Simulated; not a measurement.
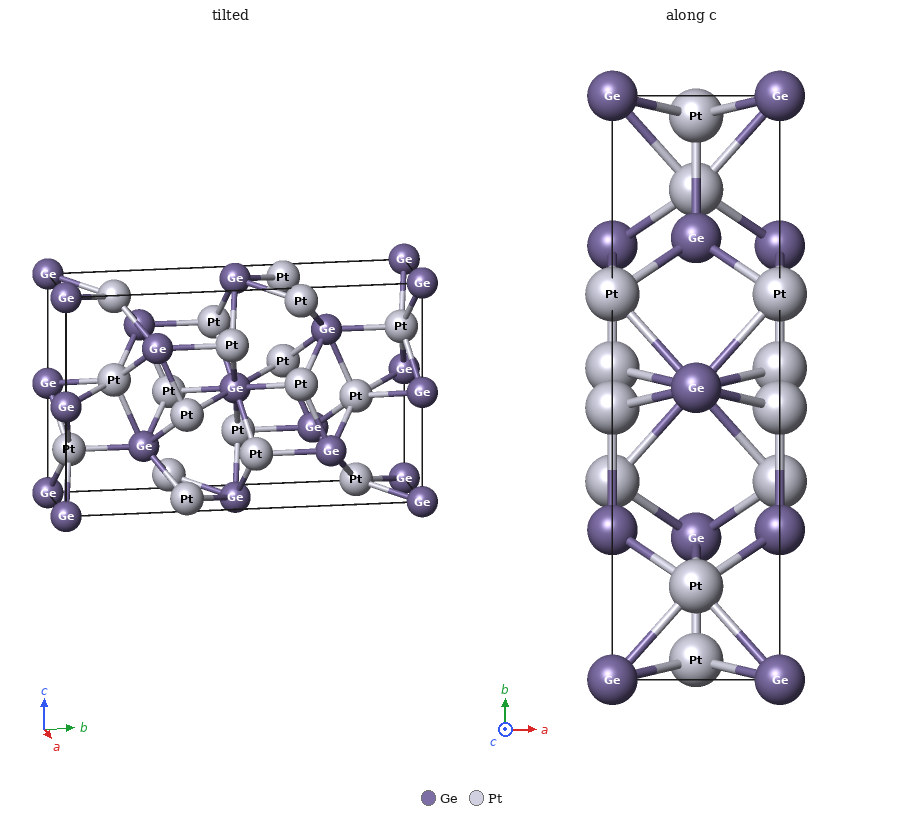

A ball-and-stick picture of a crystal structure, seen slightly off an axis and along the c axis. Thin lines show the conventional unit cell, with boundary atoms drawn in all their periodic places. Cell: a = 3.53 Å, b = 12.32 Å, c = 7.66 Å, α = 90.00°, β = 90.00°, γ = 90.00°.

It derives from a structure listed in the Materials Project. Earlier steps of the study, as a rule a relaxation of our own, may have changed the cell and positions, so they can lie some per cent off the listed ones. The program was used for an electronic-structure calculation on it.

> Notes on the structure:

The solid is Ge2Pt3. Symmetry: Cmcm (No. 63), base-centred orthorhombic lattice. The cell has 20 atoms, namely 8 Ge, 12 Pt. About every Pt there are five Ge at about 2.6 to 2.7 Å. Ge takes two kinds of site: 4a with eight Pt in a distorted cubic arrangement at about 2.6 to 2.7 Å; 4c with seven Pt at about 2.6 Å. Some metal-metal contacts may not be counted. The bonds build a three-dimensional framework.

Electronic-structure method: unnamed code, DFT r2SCAN, scalar-relativistic, plane waves, PAW. Parameters: wavefunction cutoff 500 eV, k-points about 0.15 Å⁻¹ apart, Gaussian smearing of 0.1 eV, no spin polarisation.

> How large a gap does the method give, if there is one?

No gap: in this calculation bands cross the Fermi level.

> State the Bader charges by element.

Ge +0.67 to +0.71 e; Pt -0.46 e.

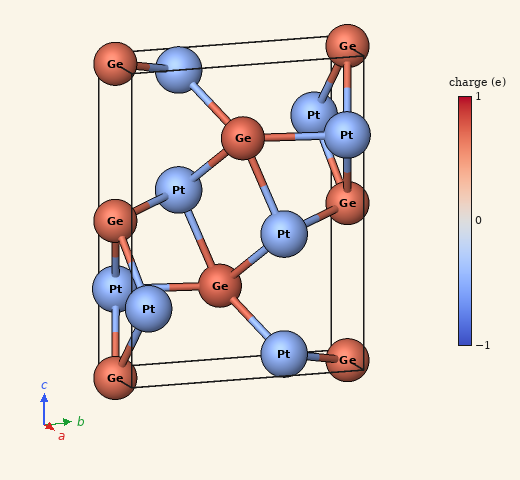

The atoms coloured by those charges. The run's cell of 10 atoms is drawn in a reduced setting, so axes and origin can differ from the first picture.

> Is the geometry at rest?

No. The largest force is 0.04 eV/Å, on Pt. The pressure is -4.9 GPa, so the cell would contract.

The r2SCAN single point behind this (10 atoms in its input) took 3 min of wall time on 4 threads of Intel Xeon Platinum 8488C (Sapphire Rapids), with a peak memory of 4.7 GiB. The command was `dft run input.yaml --threads 4 --pin off --max-ram 8192MiB --backend cpu --events-out ev --progress --plain --runs-dir out`. The host was shared, so the time is rough. The program was a development build.
